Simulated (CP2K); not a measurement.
# Energy of CdS along an even scaling of the cell

System: CdS (F-43m, 2 atoms in the cell).
Method: Kohn-Sham DFT of a periodic cell, LDA, GTH-PADE with UZH-TZVP basis, no spin polarisation (CP2K 2026.2).

The 6 runs differ only in the geometry, by an even scaling of the cell at fixed fractional positions. The structure derives from an entry of the Crystallography Open Database.

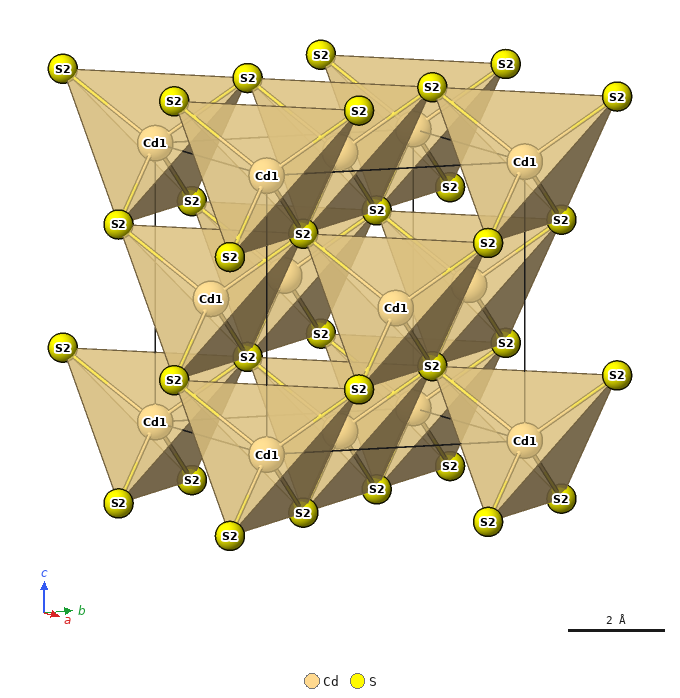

Figure 1. The structure of run 4 (polyhedral view of the cell 4 times as large as that of the calculation, set on its symmetry axes, seen slightly off an axis; polyhedra are completed across the faces of the cell; atoms are numbered from 1 in the order of the input).

## Input of run 4
```
&GLOBAL
  PROJECT cds_eos
  RUN_TYPE ENERGY_FORCE
  PRINT_LEVEL LOW
&END GLOBAL
&FORCE_EVAL
  METHOD QS
  STRESS_TENSOR ANALYTICAL
  &DFT
    BASIS_SET_FILE_NAME BASIS_MOLOPT_UZH
    POTENTIAL_FILE_NAME GTH_POTENTIALS
    WFN_RESTART_FILE_NAME previous-RESTART.kp
    &MGRID
      CUTOFF 450
      REL_CUTOFF 60
      NGRIDS 5
    &END MGRID
    &QS
      METHOD GPW
      EPS_DEFAULT 1.0E-9
    &END QS
    &KPOINTS
      SCHEME MONKHORST-PACK 8 8 8
      GAMMA_CENTERED T
      SYMMETRY T
      SYMMETRY_BACKEND SPGLIB
    &END KPOINTS
    &SCF
      SCF_GUESS RESTART
      EPS_SCF 1.0E-6
      MAX_SCF 100
      ADDED_MOS 10
      CHOLESKY OFF
      EPS_EIGVAL 1.0E-7
      &DIAGONALIZATION ON
        ALGORITHM STANDARD
      &END DIAGONALIZATION
      &MIXING ON
        METHOD BROYDEN_MIXING
        ALPHA 0.4
        BETA 1.5
        NBUFFER 8
      &END MIXING
      &SMEAR ON
        METHOD FERMI_DIRAC
        ELECTRONIC_TEMPERATURE 580.23
      &END SMEAR
    &END SCF
    &XC
      &XC_FUNCTIONAL
        &LDA_X
        &END LDA_X
        &LDA_C_PW
        &END LDA_C_PW
      &END XC_FUNCTIONAL
    &END XC
    &PRINT
      &KPOINTS ON
      &END KPOINTS
      &MULLIKEN ON
      &END MULLIKEN
      &MO ON
        ENERGIES T
        OCCUPATION_NUMBERS T
        &EACH
          QS_SCF 0
        &END EACH
        ADD_LAST NUMERIC
      &END MO
    &END PRINT
  &END DFT
  &SUBSYS
    &CELL
      ABC 4.1518695769 4.1518695769 4.1518695769
      ALPHA_BETA_GAMMA 60.0000000008 60.0000000005 60.0000000006
      PERIODIC XYZ
    &END CELL
    &COORD
      Cd  0.0000000000 0.0000000000 0.0000000000
      S   6.2278043653 3.5956245268 2.5424904855
    &END COORD
    &KIND Cd
      BASIS_SET TZVP-MOLOPT-PBE-GTH-q12
      POTENTIAL GTH-PADE-q12
    &END KIND
    &KIND S
      BASIS_SET TZVP-MOLOPT-PBE-GTH-q6
      POTENTIAL GTH-PADE-q6
    &END KIND
    &PRINT
      &ATOMIC_COORDINATES ON
      &END ATOMIC_COORDINATES
      &CELL ON
      &END CELL
      &SYMMETRY ON
      &END SYMMETRY
    &END PRINT
  &END SUBSYS
  &PRINT
    &FORCES ON
    &END FORCES
    &STRESS_TENSOR ON
    &END STRESS_TENSOR
  &END PRINT
&END FORCE_EVAL
```

Command:
```bash
OMP_NUM_THREADS=1 cp2k.psmp -i cds_eos.inp -o cds_eos.out
```

Lattice vectors (Å) and fractional positions of run 4:
```
   4.151870    0.000000    0.000000
   2.075935    3.595625    0.000000
   2.075935    1.198542    3.389987
Cd  0.000000  0.000000  0.000000
S   0.750000  0.750000  0.750000
```

Run 3 has the same physical settings and fractional positions; its lattice vectors (Å) are:
```
   4.096871    0.000000    0.000000
   2.048436    3.547995    0.000000
   2.048436    1.182665    3.345082
```

## Results, with one run withheld

| run | volume per atom (Å³) | free energy per atom, from the lowest run given (meV) | pressure (GPa) | gap on the mesh (eV) |
| --- | --- | --- | --- | --- |
| 1 | 23.319 | 4.80 | 2.36 | 0.98 |
| 2 | 23.815 | 0.00 | 0.78 | 0.93 |
| 3 | 24.312 | ? | ? | ? |
| 4 | 25.304 | 11.35 | −3.00 | 0.80 |
| 5 | 25.800 | 22.21 | −4.00 | 0.76 |
| 6 | 26.296 | 36.00 | −4.89 | 0.72 |

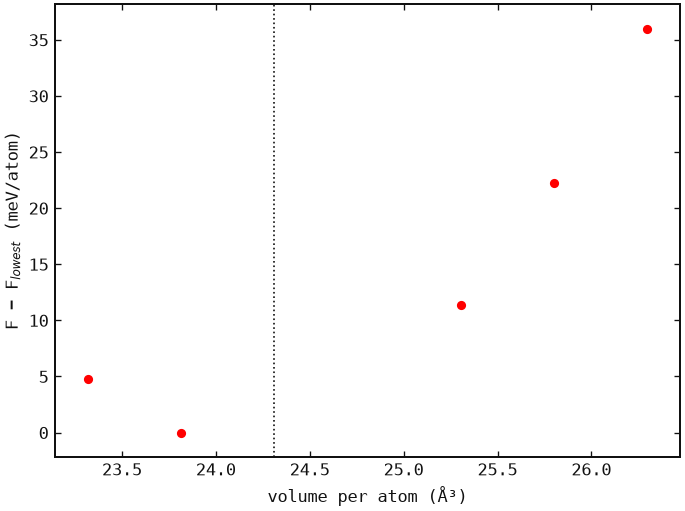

Figure 2. Free energy per atom of the runs given; the dotted line marks run 3.

Fit the runs given and predict run 3.

A cubic polynomial in V^(−2/3) (the Birch–Murnaghan form), fitted to the 5 runs given, misses them by under 0.01 meV per atom. With x = V^(−2/3) − 0.11739 Å⁻², it reads F = 4.4183 − 3995.4 x + 7.8428e+05 x² + 1.8804e+06 x³ (meV per atom). At run 3 it gives −0.18 meV per atom, and the run itself gives −0.18. The slope of the fit gives a pressure −dF/dV of −0.63 GPa there, and the run prints −0.63 GPa. The fit has its minimum at 24.082 Å³ per atom, where V d²F/dV² gives 67.9 GPa: the bulk modulus at this level, since symmetry fixes the shape and the positions. The gap on the mesh goes, without turning, from 0.98 eV in run 1 to 0.72 eV in run 6; run 3 has 0.89 eV. These are gaps of this functional on this mesh, which can miss the band edges; they aren't the measured gap.

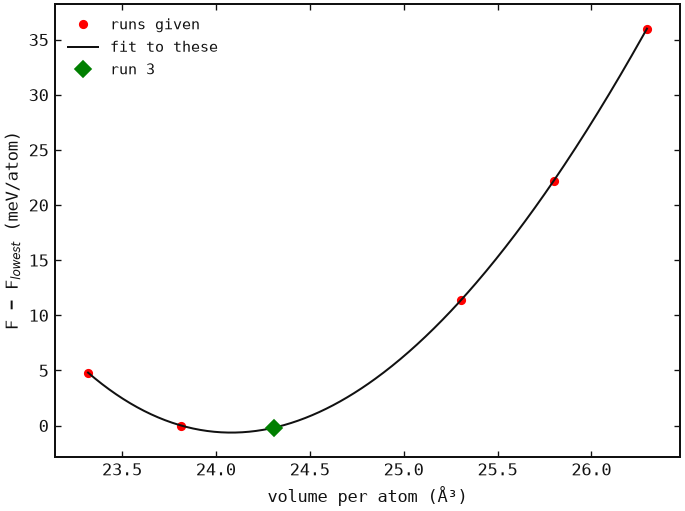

Figure 3. The fit and the withheld run.

## Some lines of the output (run 3)
```
[...]
 CELL_REF| Volume [angstrom^3]:                                        48.623029
                        Smear method:                                FERMI_DIRAC
  Step     Update method      Time    Convergence         Total energy    Change
  Fermi energy:                                                 0.13608982825102
  Total energy:                                               -56.34679073900780
  Total energy (extrapolated to T->0):                        -56.34679071762883
 MO| E(Fermi):            0.136090 a.u.          3.703193 eV
 MO| Band gap:            0.192479 a.u.          5.237624 eV
 MO| Band gap:            0.194250 a.u.          5.285816 eV
 MO| Band gap:            0.203561 a.u.          5.539173 eV
 MO| Band gap:            0.209257 a.u.          5.694182 eV
 MO| Band gap:            0.218209 a.u.          5.937775 eV
 MO| Band gap:            0.236635 a.u.          6.439159 eV
 MO| Band gap:            0.234108 a.u.          6.370390 eV
```

Cost: 6 timed runs behind this (LDA single point; inputs of 2 atoms) needed 17 to 18 s of wall time each (median 18 s), on one thread of Arm Neoverse V1. The hosts were shared, so the times are rough.
